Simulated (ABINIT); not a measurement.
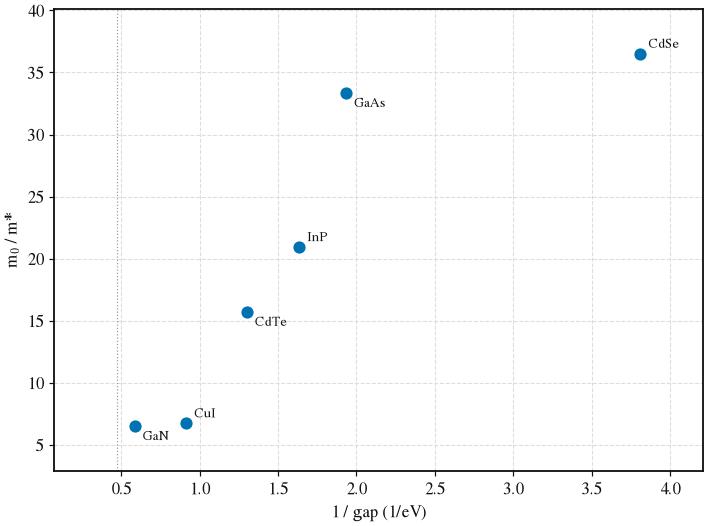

Inverse electron mass at the conduction-band bottom at Γ (harmonic mean of the principal masses, from density-functional perturbation theory in ABINIT) against the inverse direct gap on the same cell, functional and potentials, for zincblende compounds. No spin polarisation, no spin-orbit coupling; potentials: JTH PAW LDA v2.0, PseudoDojo NC SR PBE v0.4.1 standard, PseudoDojo NC SR PBEsol v0.4 stringent and PseudoDojo NC SR PBEsol v0.4.1 standard.

```csv
compound,functional,a (Å),gap at Γ (eV),m*/m0
CdSe,LDA,6.141,0.262,0.0274
GaAs,PBE,5.653,0.517,0.0300
InP,PBEsol,5.861,0.611,0.048
CdTe,PBE,6.482,0.768,0.064
CuI,PBE,6.063,1.093,0.149
GaN,PBEsol,4.507,1.705,0.154
```

### ZnS (PBE, a = 5.404 Å) has a gap of 2.113 eV (dotted line). Estimate its electron mass.

The two-band k·p rule m0/m* = 1 + Ep/Eg turns each pair into an energy Ep: CdSe 9.3, GaAs 16.7, InP 12.2, CdTe 11.3, CuI 6.3 and GaN 9.4 eV, with a median of 10.3 eV. Ep varies from compound to compound, so the gap fixes the mass only roughly. With the median, m*/m0 = 1/(1 + 10.3/2.113) = 0.170. The run gives 0.171 (Ep = 10.2 eV), so the estimate is 1 % low.

This Ep is only what the two-band rule gives at this level of theory; tabulated Kane energies are larger. An understated gap makes such a mass too light. Spin-orbit coupling is left out, which matters for I, Te, In, Se and As. GaAs and CdTe: the cell was built from a pattern and not relaxed, so its bond lengths can be off. The usual form of CdSe is wurtzite, though both occur. The usual form of GaN is wurtzite.

Time and hardware: 14 timed runs behind this (inputs of 2 atoms) took 10 s to 6 min of wall time each (median 49 s), on one thread of various Arm Neoverse and Intel Xeon processors. Of these: LDA single point, 12 s; PBEsol single point (2 runs), 18 to 39 s each; PBE single point (4 runs), 38 s to 2.8 min each. Launch command: `abinit run.abi > log 2>&1`. This isn't a like-for-like benchmark. The hosts were shared, so the times are rough.
